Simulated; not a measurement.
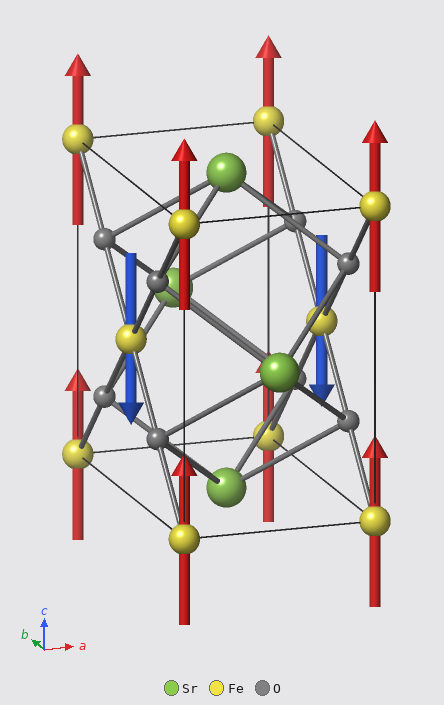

A ball-and-stick rendering, viewed slightly off an axis. The wireframe shows the cell (the run's own, in a reduced setting). Arrows are the site magnetic moments above 0.25 μB (those induced on non-metal atoms are left out); longer means larger, and red and blue are up and down (without spin-orbit coupling the axis itself is arbitrary).

This is the lowest state found for SrFeO2. Computational set-up: unnamed code, DFT, PAW plane waves, r2SCAN+U, a 500 eV plane-wave basis, k-points about 0.28 Å⁻¹ apart, cold smearing of 0.21 eV, U = 6.45 eV and J = 0.96 eV on Fe d, collinear spins.

Question: What is the magnetic arrangement?

Answer: Antiferromagnetic (within this cell). Site moments: 1 Fe +3.3 μB and 1 Fe −3.3 μB. The net spin moment of the whole cell is 0.0 μB.

Provenance: a structure as deposited in the Crystallography Open Database, scaled to 96.8 % of the listed volume; not relaxed. It went into a calculation with the program.

At this level of theory the cell isn't at rest (compressed, at 8 GPa), so its distances can differ from those at equilibrium, the more so the softer the solid, and its magnetic state may change on relaxation.

Run time: the run behind this (8 atoms in its input) took 2.5 min (wall time) on one thread (processor not recorded). The program was a development build.
